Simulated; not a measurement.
# Geometry relaxation of AlCu (part 2 of 2)

The same run, continued: AlCu (C2/m, 10 atoms in the cell); DFT PBEsol, scalar-relativistic, plane waves, PAW, no spin polarisation; cutoff 420 eV, 6×6×6 k-mesh, Gaussian smearing of 0.1 eV. The structure derives from an entry of the Crystallography Open Database.

Geometry of the input (Å; fractional positions):
```
6.0327  -2.0525  0.0000
6.0327  2.0525  0.0000
-3.9605  0.0000  5.6660
Al 0.5000  0.5000  0.5000
Al 0.1550  0.1550  0.8530
Al 0.8450  0.8450  0.1470
Al 0.3820  0.3820  0.7770
Al 0.6180  0.6180  0.2230
Cu 0.0000  0.0000  0.0000
Cu 0.2560  0.2560  0.2720
Cu 0.7440  0.7440  0.7280
Cu 0.1090  0.1090  0.4460
Cu 0.8910  0.8910  0.5540
```

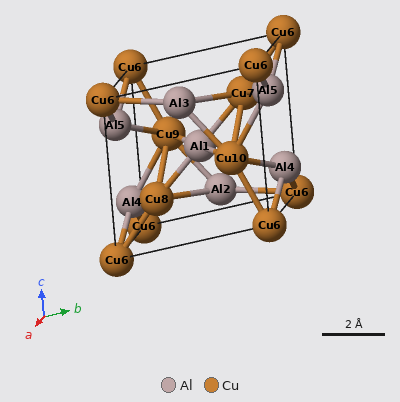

*The geometry at step 2 of the log (ball-and-stick view of the reduced cell, seen slightly off an axis; atoms are numbered from 1 in the order of the input).*

The program's output, continued:
```
SCF iter   1: F=—  HF=-35568.916583 eV  |F-HF|=—  |Δ(HF+E_count)|=         —  Δρ=6.61e-5  dr2=1.46e-6  ethr=2.40e-7  ⟨swp⟩=3.0  Hψ=28098  notcnv=0
preconditioner: auto → Kerker (q_TF=auto, 2.634 Å⁻¹)  [metal: Δε(μ)=0.025 eV  Ē_g=7.651 eV  σ=0.100 eV  W_gap=0.14  n_scr=46 (ndim 8)  ℏωp=26.7 eV  f_vac=0.000  D(μ)=2.29/eV (n_scr^D=10)]
SCF iter   2: F=—  HF=-35568.916544 eV  |F-HF|=—  |Δ(HF+E_count)|=   3.85e-5  Δρ=3.48e-5  dr2=7.53e-7  ethr=1.33e-9  ⟨swp⟩=2.0  Hψ=7941  notcnv=0
SCF iter   3: F=—  HF=-35568.916544 eV  |F-HF|=—  |Δ(HF+E_count)|=   2.28e-8  Δρ=1.57e-5  dr2=1.09e-7  ethr=6.85e-10  ⟨swp⟩=2.1  Hψ=5611  notcnv=0
SCF iter   4: F=—  HF=-35568.916544 eV  |F-HF|=—  |Δ(HF+E_count)|=   9.86e-9  Δρ=6.63e-6  dr2=1.61e-8  ethr=9.93e-11  ⟨swp⟩=2.0  Hψ=5941  notcnv=0
iter 5 did not close the SCF: its close was put off for the readings that it lacked (scf_convergence_deferred on its scf_iter line)
SCF iter   5: F=-35568.916544 eV  HF=-35568.916544 eV  |F-HF|=1.07e-9  |Δ(HF+E_count)|=   2.93e-9  Δρ=1.92e-6  dr2=2.83e-9  ethr=1.46e-11  ⟨swp⟩=1.0  Hψ=4488  notcnv=0
SCF iter   6: F=-35568.916544 eV  HF=-35568.916544 eV  |F-HF|=1.53e-9  |Δ(HF+E_count)|=  1.31e-10  Δρ=9.73e-7  dr2=9.79e-10  ethr=2.57e-12  ⟨swp⟩=2.5  Hψ=13719  notcnv=0
SCF 4 converged in 6 iterations: F = -35568.916544 eV  dr2 = 9.79e-10
relax step   4: F+E_penalty+E_count = -35568.91654404 eV  Δ(F+E_penalty+E_count) = +1.771e-3 eV  max|allowed force component| = 2.480e-2 eV/Å  Δτ_max = 0.0000 Å  P = +0.211 GPa  Ω = 135.810 Å³  stress off target by 3.14e-1 GPa  SCF on the basis re-selected at this cell (its energy is not comparable with the rows above)  (6 SCF iters)
basis re-selected at this cell: Δ(F+E_penalty+E_count) = +1.771e-3 eV, ΔP = -0.005 GPa vs the last step (what re-selecting the basis moved, of the pressure what is left beyond the Pulay correction that the steps carried, after the strain that the cell walked since its last selection, with what the two solves' SCF thresholds leave and, on support functions, any second-order correction that the steps lacked; it is no measure of the basis error at this ecutwfc). This SCF's stress stands 3.14e-1 GPa from its target on what of the cell is left free (relax.cell.stress_tol is 5.00e-1 GPa) and its largest allowed force component is 2.48e-2 eV/Å (relax.f_tol is 5.00e-2 eV/Å): within both
SCF converged after 6 iterations
Free energy (F): -35568.916544 eV
Harris-Foulkes:  -35568.916544 eV  (|F-HF|=1.53e-9)
Internal energy: -35568.905115 eV  (E = F + TS)
E sigma→0 (E₀):  -35568.910830 eV
Entropy (-TS):   -0.011429 eV (-1.143 meV/atom)
Fermi energy:    12.397385 eV
--- Per-component energies (eV) ---
  E_band       = -2204.487788
  E_kinetic    = 1621.805638
  E_local      = -28135.161841  (includes V_loc(G=0)·N_el)
  E_nonlocal   = 1988.808386
  E_hartree    = 12643.603472
  E_xc         = -649.242580
  E_vxc        = -732.219178  (∫ρ·V_xc dr)
  E_paw        = -10388.677974  (= ΣΔE_a)
  E_vpaw       = -2234.925229  (= ΣTr[D̂ρ^β])
  E_aug_tail   = 0.001260  (compensation charges beyond the density's cutoff)
  E_ewald      = -12651.168182
  E_core_change = 1.126706  (= ΣΔE_core)
  E_smearing   = -0.011429  (= −TS)
  E_closure    = -0.000000  (closes the sum)
  Σ components = -35568.916544   (vs F -35568.916544, Δ=0.00e0)
--- Forces (eV/Å), atoms counted from 1 ---
  atom   1  Al     0.00000000    -0.00000000     0.00000000
  atom   2  Al    -0.00207341    -0.00000000     0.01031364
  atom   3  Al     0.00207341     0.00000000    -0.01031364
  atom   4  Al    -0.00620990     0.00000000    -0.00751887
  atom   5  Al     0.00620990    -0.00000000     0.00751887
  atom   6  Cu    -0.00000000     0.00000000    -0.00000000
  atom   7  Cu     0.02114970     0.00000000    -0.00062229
  atom   8  Cu    -0.02114970    -0.00000000     0.00062229
  atom   9  Cu    -0.00887514     0.00000000    -0.02480019
  atom  10  Cu     0.00887514    -0.00000000     0.02480019
  max |Σ_I F_I| component: 3.47e-18 eV/Å
--- Stress (GPa, compression-positive) ---
        0.276684       0.000000      -0.079529
        0.000000       0.212049       0.000000
       -0.079529       0.000000       0.145537
  P = ⅓ Tr σ = 0.2114 GPa (2.114 kbar)
--- Band table (eV; the first three rows and the last of 68) ---
  k-point 0: bands = ["-101.1527", "-101.1526", "-101.0710", "-101.0709", "-101.0087", "-58.6909", "-58.6894", "-58.6624", "-58.6614", "-58.6427", "-58.6422", "-58.6114", "-58.6103", "-58.5867", "-58.5831", "-58.5771", "-58.5556", "-58.5551", "-58.4964", "-58.4777", "1.3152", "5.4715", "5.5559", "5.6879", "5.8740", "6.6212", "6.6865", "7.2527", "7.3347", "7.5009", "7.5721", "7.6839", "7.7071", "7.7726", "7.9252", "8.0834", "8.1486", "8.1600", "8.2608", "8.2805", "8.4617", "8.4727", "8.5956", "8.6582", "8.7564", "8.8111", "9.0226", "9.0845", "9.3867", "9.5947", "9.7130", "10.0725", "11.8248", "12.1473", "13.3287", "13.6485", "13.7355", "14.3911", "14.4862", "14.6670", "15.7366", "16.3286", "18.4776", "18.5405", "18.6922", "18.8047"]
  k-point 1: bands = ["-101.1527", "-101.1526", "-101.0710", "-101.0709", "-101.0087", "-58.6912", "-58.6891", "-58.6624", "-58.6614", "-58.6427", "-58.6421", "-58.6114", "-58.6103", "-58.5868", "-58.5829", "-58.5771", "-58.5558", "-58.5549", "-58.4965", "-58.4777", "1.4440", "4.4989", "5.2913", "5.9472", "6.2781", "6.7058", "6.9493", "7.2855", "7.3717", "7.5283", "7.6744", "7.6788", "7.7126", "7.7300", "7.9490", "7.9688", "8.0288", "8.1359", "8.3165", "8.4428", "8.4721", "8.4786", "8.6551", "8.7652", "8.7769", "8.8480", "8.9930", "9.0461", "9.3359", "9.5999", "9.9055", "10.4934", "11.5138", "12.4287", "12.9458", "13.0841", "13.5878", "14.2796", "14.5629", "15.1709", "16.3186", "16.6558", "17.3208", "17.5560", "17.8426", "18.2762"]
  k-point 2: bands = ["-101.1527", "-101.1526", "-101.0710", "-101.0710", "-101.0087", "-58.6916", "-58.6888", "-58.6625", "-58.6614", "-58.6427", "-58.6421", "-58.6113", "-58.6103", "-58.5869", "-58.5825", "-58.5771", "-58.5561", "-58.5546", "-58.4967", "-58.4776", "1.8171", "3.4639", "5.0684", "5.7265", "6.6546", "6.9405", "7.0922", "7.3785", "7.5232", "7.6331", "7.6760", "7.7001", "7.7002", "7.7596", "7.8239", "7.9402", "8.0387", "8.0814", "8.3668", "8.4424", "8.5114", "8.6330", "8.6989", "8.8074", "8.9276", "8.9313", "8.9801", "8.9931", "9.2498", "9.5769", "10.9730", "11.3063", "11.3521", "11.7584", "12.0174", "13.4212", "13.7450", "14.2385", "14.4604", "15.0479", "15.6530", "16.0889", "16.4187", "17.0131", "17.6766", "18.2702"]
  k-point 67: bands = ["-101.1527", "-101.1526", "-101.0711", "-101.0709", "-101.0087", "-58.6909", "-58.6893", "-58.6624", "-58.6614", "-58.6426", "-58.6422", "-58.6113", "-58.6104", "-58.5875", "-58.5822", "-58.5771", "-58.5569", "-58.5539", "-58.4964", "-58.4777", "2.4575", "2.5442", "5.0983", "5.5358", "6.8955", "7.1500", "7.1665", "7.3376", "7.3580", "7.5484", "7.6560", "7.7454", "7.7950", "7.8221", "7.8385", "8.1151", "8.1563", "8.2305", "8.2516", "8.3642", "8.4554", "8.5650", "8.5856", "8.6226", "8.7199", "8.7394", "9.0584", "9.0964", "9.3228", "10.2793", "10.8155", "11.1670", "12.1278", "12.1927", "12.3461", "13.2819", "13.3978", "13.8238", "13.9444", "14.0181", "15.8022", "15.9343", "16.7937", "17.1922", "18.1118", "18.3925"]
--- Relaxed structure (3 steps of the walk, 3 accepted, 1 SCFs on fresh bases) ---
  F+E_penalty+E_count = -35568.91654404 eV   max|allowed force component| = 2.480e-2 eV/Å   (the final SCF, on the basis selected at the relaxed cell)
  cell:  # Å, volume = 135.8103 Å³
    - [5.974516085543378, -2.0265592526680423, 0.036766481678644575]
    - [5.974516085543378, 2.0265592526680423, 0.03676648167864459]
    - [-3.8877938757094035, 1.838119099424586e-17, 5.584496810400152]
  atoms:
    - { symbol: Al, position: [0.5000000000000001, 0.5000000000000001, 0.5] }
    - { symbol: Al, position: [0.15516618513966726, 0.15516618513966726, 0.8510906168469771] }
    - { symbol: Al, position: [0.8448338148603327, 0.8448338148603327, 0.14890938315302285] }
    - { symbol: Al, position: [0.3774636123868307, 0.3774636123868307, 0.761785793848869] }
    - { symbol: Al, position: [0.6225363876131693, 0.6225363876131693, 0.23821420615113104] }
    - { symbol: Cu, position: [1.2846478578677652e-20, 1.2846478578677727e-20, 7.654042105699025e-21] }
    - { symbol: Cu, position: [0.2583549541162416, 0.2583549541162416, 0.27792002333045] }
    - { symbol: Cu, position: [0.7416450458837585, 0.7416450458837585, 0.7220799766695498] }
    - { symbol: Cu, position: [0.10911804552951215, 0.10911804552951215, 0.44650956368155414] }
    - { symbol: Cu, position: [0.8908819544704878, 0.8908819544704878, 0.553490436318446] }
```

Trajectory as extended XYZ (Å, eV, eV/Å), 4 frames, from step=1 to step=4:
```
10
Lattice="6.0327 -2.0525 0.0000 6.0327 2.0525 0.0000 -3.9605 0.0000 5.6660" Properties=species:S:1:pos:R:3:forces:R:3 step=1 energy=-35568.79093 pressure_GPa=-3.51
Al    4.0524    0.0000    2.8330    0.0000   0.0000   0.0000
Al   -1.5082    0.0000    4.8331    0.1053   0.0000  -0.2616
Al    9.6130    0.0000    0.8329   -0.1053   0.0000   0.2616
Al    1.5316    0.0000    4.4025   -0.0870   0.0000  -0.6284
Al    6.5732    0.0000    1.2635    0.0870   0.0000   0.6284
Cu    0.0000    0.0000    0.0000    0.0000   0.0000   0.0000
Cu    2.0115    0.0000    1.5412    0.0638   0.0000   0.3019
Cu    6.0934    0.0000    4.1249   -0.0638   0.0000  -0.3019
Cu   -0.4513    0.0000    2.5271    0.0938   0.0000   0.0628
Cu    8.5561    0.0000    3.1390   -0.0938   0.0000  -0.0628
10
Lattice="5.9827 -2.0343 0.0305 5.9827 2.0343 0.0305 -3.8991 0.0000 5.6122" Properties=species:S:1:pos:R:3:forces:R:3 step=2 energy=-35568.90222 pressure_GPa=-0.99
Al    4.0331    0.0000    2.8366    0.0000   0.0000   0.0000
Al   -1.4649    0.0000    4.7890    0.0336   0.0000  -0.0904
Al    9.5312    0.0000    0.8841   -0.0336   0.0000   0.0904
Al    1.5419    0.0000    4.3338   -0.0090   0.0000  -0.2488
Al    6.5244    0.0000    1.3393    0.0090   0.0000   0.2488
Cu    0.0000    0.0000    0.0000    0.0000   0.0000   0.0000
Cu    2.0055    0.0000    1.5593    0.0508   0.0000   0.1492
Cu    6.0608    0.0000    4.1138   -0.0508   0.0000  -0.1492
Cu   -0.4349    0.0000    2.5131    0.0403   0.0000   0.0019
Cu    8.5012    0.0000    3.1600   -0.0403   0.0000  -0.0019
10
Lattice="5.9745 -2.0266 0.0368 5.9745 2.0266 0.0368 -3.8878 0.0000 5.5845" Properties=species:S:1:pos:R:3:forces:R:3 step=3 energy=-35568.91832 pressure_GPa=0.22
Al    4.0306    0.0000    2.8290    0.0000   0.0000   0.0000
Al   -1.4548    0.0000    4.7643   -0.0020   0.0000   0.0102
Al    9.5160    0.0000    0.8937    0.0020   0.0000  -0.0102
Al    1.5487    0.0000    4.2819   -0.0062   0.0000  -0.0075
Al    6.5126    0.0000    1.3761    0.0062   0.0000   0.0075
Cu    0.0000    0.0000    0.0000    0.0000   0.0000   0.0000
Cu    2.0066    0.0000    1.5710    0.0209   0.0000  -0.0006
Cu    6.0546    0.0000    4.0870   -0.0209   0.0000   0.0006
Cu   -0.4321    0.0000    2.5016   -0.0088   0.0000  -0.0248
Cu    8.4933    0.0000    3.1565    0.0088   0.0000   0.0248
10
Lattice="5.9745 -2.0266 0.0368 5.9745 2.0266 0.0368 -3.8878 0.0000 5.5845" Properties=species:S:1:pos:R:3:forces:R:3 step=4 energy=-35568.91654 pressure_GPa=0.21
Al    4.0306    0.0000    2.8290    0.0000   0.0000   0.0000
Al   -1.4548    0.0000    4.7643   -0.0021   0.0000   0.0103
Al    9.5160    0.0000    0.8937    0.0021   0.0000  -0.0103
Al    1.5487    0.0000    4.2819   -0.0062   0.0000  -0.0075
Al    6.5126    0.0000    1.3761    0.0062   0.0000   0.0075
Cu    0.0000    0.0000    0.0000    0.0000   0.0000   0.0000
Cu    2.0066    0.0000    1.5710    0.0211   0.0000  -0.0006
Cu    6.0546    0.0000    4.0870   -0.0211   0.0000   0.0006
Cu   -0.4321    0.0000    2.5016   -0.0089   0.0000  -0.0248
Cu    8.4933    0.0000    3.1565    0.0089   0.0000   0.0248
```

Results in brief:

| quantity | value |
| --- | --- |
| outcome | converged |
| space group (tolerance 0.01 Å) | C2/m (12) |
| electrons treated | 110 |
| free energy | −35568.9165 eV |
| Fermi energy | 12.397 eV |
| gap on the k-point mesh | none (metallic) |
| pressure | 0.21 GPa |
| final volume | 135.81 Å³ |
| largest force (length of the vector) at the end | 0.026 eV/Å |
| final cell | a = 6.309 Å, b = 6.309 Å, c = 6.805 Å, α = 122.43°, β = 122.43°, γ = 37.47° |
| hardware | 2 threads of Oxide Virtual Turin-like (Zen 5), 32 GiB of memory available, shared host |
| wall time | 53 s (CPU time 1.7 min) |
| peak memory | 0.82 GiB |
